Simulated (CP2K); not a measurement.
System: zincblende AlP, space group F-43m (No. 216), 2 atoms in the primitive cell. The cell is scaled uniformly. Level of theory: PBE, POTENTIAL_UZH P GTH-PBE-q5, Al GTH-PBE-q3; TZVP-MOLOPT-PBE-GTH basis, no spin polarisation, no spin-orbit coupling, 8×8×8 k mesh, Fermi-Dirac smearing of 0.05 eV; code CP2K.

At a = 5.451 Å the lowest conduction levels at the points plotted lie 1.64 eV (X), 2.55 eV (K), 2.89 eV (L) and 3.35 eV (Γ) above the valence top at Γ.

Q: How does each level move from a = 5.340 Å to a = 5.558 Å?

A: X rises by 0.24 eV, K rises by 0.11 eV, L falls by 0.45 eV and Γ falls by 1.03 eV. Straight lines against ln V have slopes of +2.1 eV at X, +0.9 eV at K, −3.8 eV at L and −8.6 eV at Γ. The lowest is the one at X, over the whole range, so among these points the gap stays indirect.

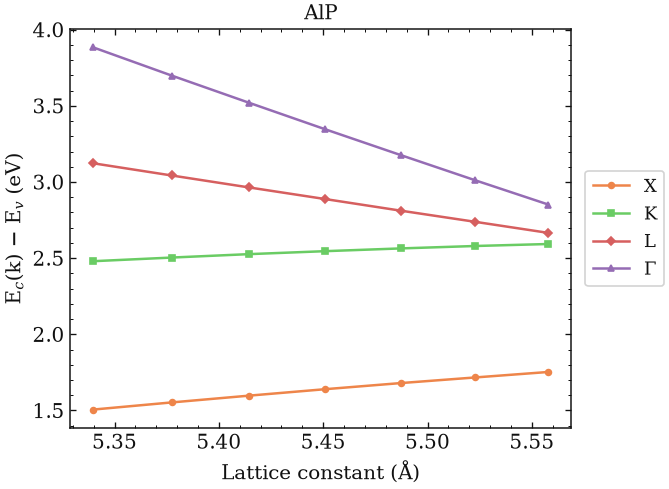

Lowest conduction level at each named k point, counted from the valence-band top at Γ.

| cell | X (eV) | K (eV) | L (eV) | Γ (eV) |
| --- | --- | --- | --- | --- |
| a = 5.340 Å | 1.51 | 2.48 | 3.12 | 3.88 |
| a = 5.377 Å | 1.55 | 2.50 | 3.04 | 3.70 |
| a = 5.414 Å | 1.60 | 2.53 | 2.96 | 3.52 |
| a = 5.451 Å | 1.64 | 2.55 | 2.89 | 3.35 |
| a = 5.487 Å | 1.68 | 2.56 | 2.81 | 3.18 |
| a = 5.523 Å | 1.72 | 2.58 | 2.74 | 3.01 |
| a = 5.558 Å | 1.75 | 2.59 | 2.67 | 2.85 |

The basis of atomic orbitals isn't converged, which shifts gaps and empty levels. LDA, GGA and most meta-GGA functionals understate gaps.

Wall times with 2 atoms in the input: PBE single point (6 runs), 20 to 26 s each on one thread of Arm Neoverse V1; PBE band structure, 32 s on 2 threads of Arm Neoverse N1. Launch command of the longest: `OMP_NUM_THREADS=2 cp2k.psmp -i alp_bands.inp -o alp_bands.out`. This isn't a like-for-like benchmark. The hosts were shared, so the times are rough.
